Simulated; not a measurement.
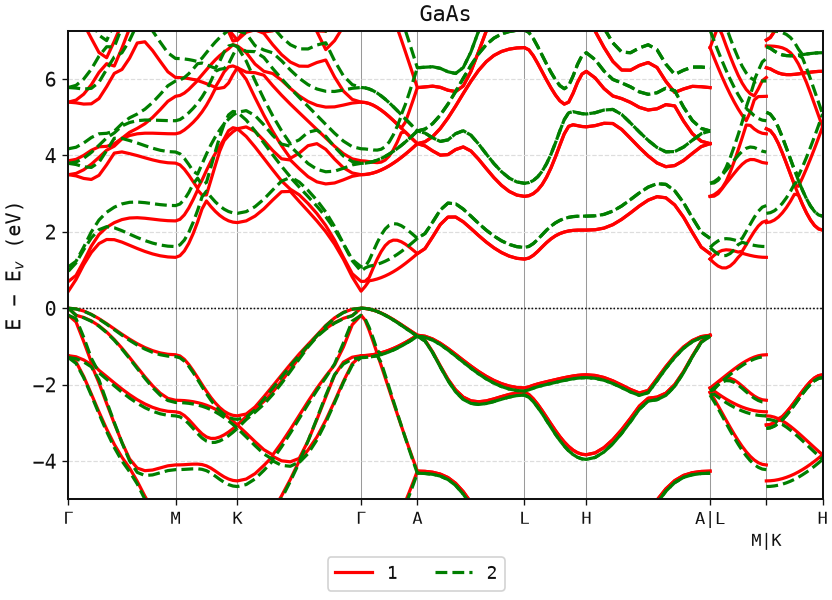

Band structures of wurtzite GaAs, space group P6_3mc (No. 186), 4 atoms in the cell (a = 3.994 Å, c = 6.586 Å (hexagonal axes)), by two methods on the same cell. Each is counted from its own valence-band top.

Which curve is which? The methods: r2SCAN, BPBE.

1 is BPBE; 2 is r2SCAN. BPBE gives a gap of 0.45 eV along the path and r2SCAN gives a gap of 0.97 eV along the path.

Settings. BPBE: built-in PAW, no spin polarisation, no spin-orbit coupling, 8×8×4 k mesh, 420 eV cutoff, Fermi-Dirac smearing of 0.05 eV. r2SCAN: built-in PAW, no spin polarisation, no spin-orbit coupling, 8×8×4 k mesh, 500 eV cutoff, Fermi-Dirac smearing of 0.05 eV.

Spin-orbit coupling is left out, which matters for As. The PAW data sets were made with another functional. LDA, GGA and most meta-GGA functionals understate gaps. The usual form of GaAs is zincblende.

Time and hardware: of two timed runs behind this (inputs of 4 atoms), the shorter took 10 s of wall time and the longer 40 s, on 2 threads of Intel Xeon 6975P-C (Granite Rapids) or Intel Xeon at 2.5 GHz (Skylake/Cascade Lake). The hosts were shared with other jobs. The program was a development build.
